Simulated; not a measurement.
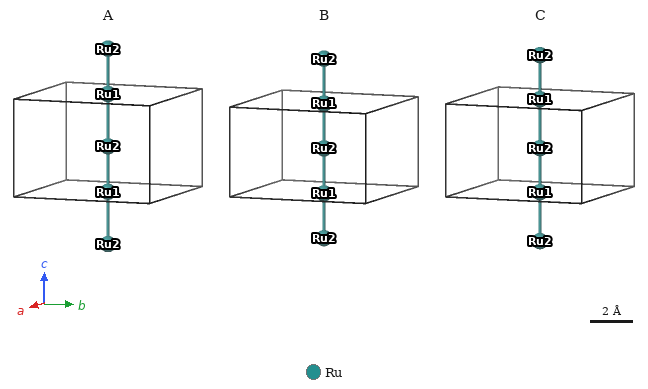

3 geometries from one relaxation of a wire of composition Ru, in shuffled order. The picture is a ball-and-stick view of the cell of the calculation, with the vacuum cut short, seen slightly off an axis.

Case: dimerised chain of atoms.

Level of theory: DFT PBEsol, scalar-relativistic, plane waves, PAW. Settings: plane-wave cutoff 420 eV; k-point mesh 1 × 1 × 14; occupations gaussian; smearing width 0.05 eV; collinear spin; cell relaxed at fixed a, b, alpha, beta, gamma; force threshold 0.01 eV/Å; at most 45 steps.

> Order the frames from highest to lowest energy.

A, C, B. They are steps 0, 1, 4, at +0.485 eV per cell of the calculation, +0.109 eV per cell of the calculation relative to the last. The largest moves relative to the structure's centre, 0.076 Å, are those of Ru1 and Ru2. Along the periodic axis the drawn cell goes c 4.739 → 4.355 Å (−8.1 %). Near-neighbour distances that change, for instance: Ru1–Ru2 2.535 → 2.178 Å, Ru1–Ru2 (another image) 2.204 → 2.177 Å. Over 3 accepted moves (4 points after the start) the energy falls by 0.485 eV per cell of the calculation. The largest force component goes from 0.34 to 0.0023 eV/Å. The SCF was repeated once at an unchanged geometry on a basis and grid sized afresh for the cell, which shifted the energy by 1.6 meV per cell of the calculation at most.

Limits of the set-up: the k-point mesh may be coarse for a cell with partly filled bands.

The PBEsol cell relaxation behind this (2 atoms in its input) took 52 s on 2 threads of Arm Neoverse N1, with a peak memory of 0.6 GiB. Command: `dft run input.yaml --threads 2 --pin off --max-ram 5120MiB --backend cpu --events-out ev --progress --plain --runs-dir out`. The host was shared, and the program was a development build.
